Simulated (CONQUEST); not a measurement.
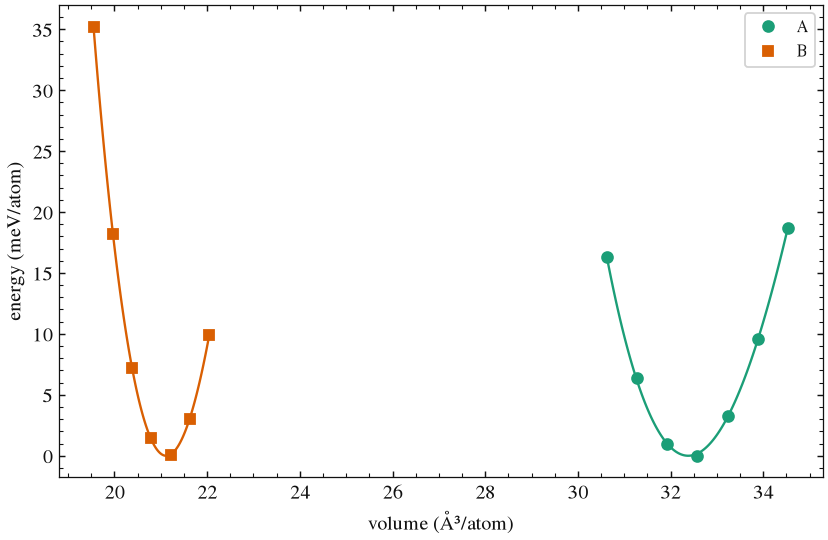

The figure compares two calculations of the energy against volume, each curve from its own zero. The first is for BaS, space group Fm-3m (No. 225).

The cell holds 4 atoms.

Calculation (CONQUEST 1.3): DFT in numerical atomic orbitals with pseudopotentials, no spin polarisation; energies at scaled volumes of the given cell, shape and fractions fixed, counted from the fit's minimum, third-order Birch-Murnaghan fit. Level: PBEsol.

```csv
setting,value
k mesh,6×6×4
occupations,Fermi–Dirac
smearing width,0.05 eV
potentials,PseudoDojo NC PBEsol
program settings,"basis DZP, grid points 48,48,60"
```

In the second, S is replaced by O on all its sites, which gives BaO in the same structure.

Which of A and B is the second calculation, and what did the change do?

Answer. B. The equilibrium volume falls from 32.38 to 21.12 Å³/atom (−35 %) and the bulk modulus rises from 48.5 to 84.2 GPa (+74 %).

V0 and the bulk modulus come from third-order Birch–Murnaghan fits.

Cost: of two timed runs behind this (PBEsol equation of state), the shorter needed 8.2 min of wall time and the longer 25 min, on one thread of Intel Xeon Platinum 8259CL (Skylake/Cascade Lake) or Intel Xeon Platinum 8375C (Ice Lake). The hosts were shared, so the times are rough.
